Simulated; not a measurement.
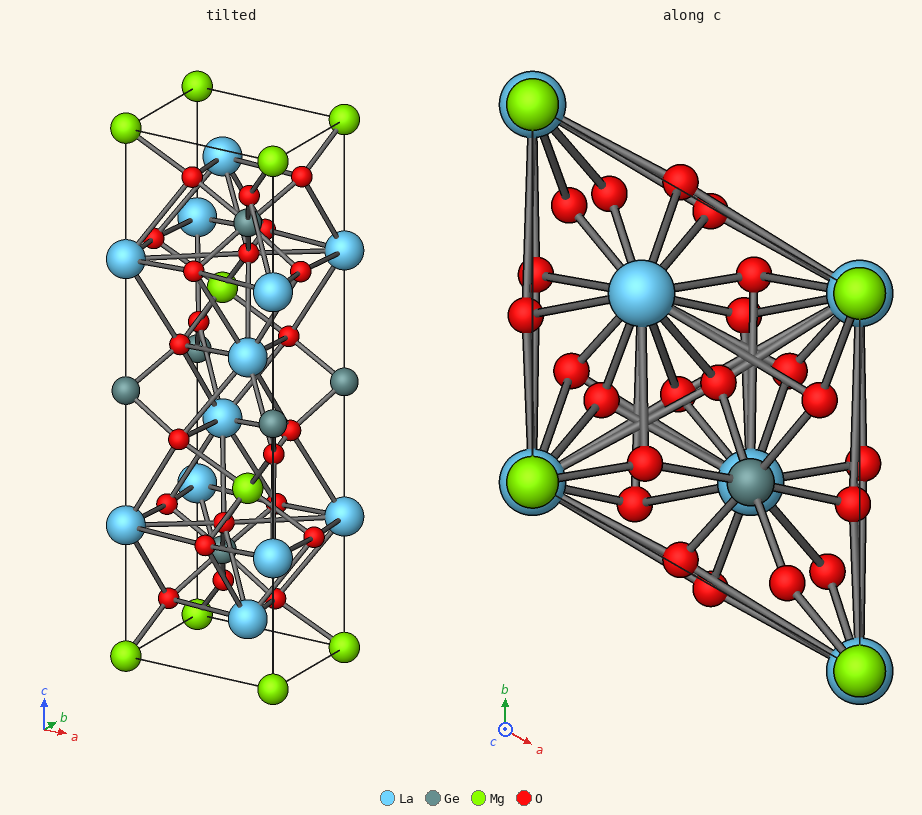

View slightly off an axis and along the c axis, drawn as a ball-and-stick model. The parallelepiped is the conventional unit cell. Cell: a = 5.48 Å, b = 5.48 Å, c = 13.25 Å, α = 90.00°, β = 90.00°, γ = 120.00°.

This is a structure as deposited in the Crystallography Open Database, scaled to 98.2 % of the listed volume, not relaxed. It was the input of a calculation with the program.

Question: Give a description of the structure.

Answer: Chemical formula La2MgGeO6. The lattice is rhombohedral (trigonal R) and the space group R3 (No. 146). It has 30 atoms to the cell (6 La, 3 Mg, 3 Ge, 18 O). Numbers of contacts at bonding distance: La 12, Mg 6, Ge 6 and O 6.

All computed values are from DFT, PAW plane waves, r2SCAN. Settings: 500 eV cutoff, k-points about 0.23 Å⁻¹ apart, Fermi-Dirac smearing of 0.014 eV, no spin polarisation.

Question: What does the calculation say: metal or gapped?

Answer: An insulator at this level, with a gap of 4.77 eV on the k-mesh.

Question: What charge does Bader's analysis assign to each element?

Answer: La +2.14 e; Mg +1.75 e; Ge +2.59 e; O -1.44 e.

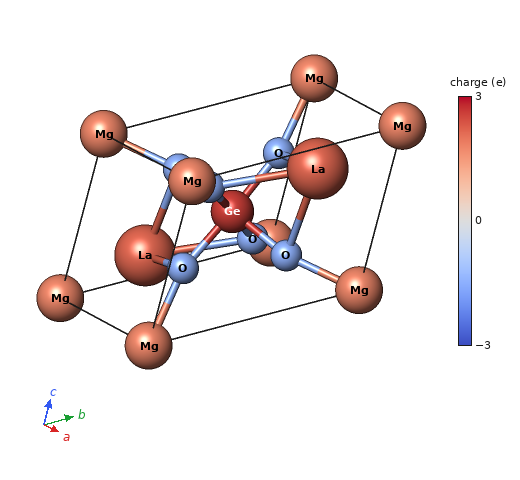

The atoms coloured by those charges. The run's cell of 10 atoms is drawn, so axes and origin can differ from the first picture.

Question: Can this geometry be taken as optimised?

Answer: No. The largest force is 1.42 eV/Å, on O. The pressure is 5.7 GPa, so the cell would expand.

Timing: the run behind this (10 atoms in its input) took 3.1 min of wall time on one thread (processor not recorded). The program was a development build.
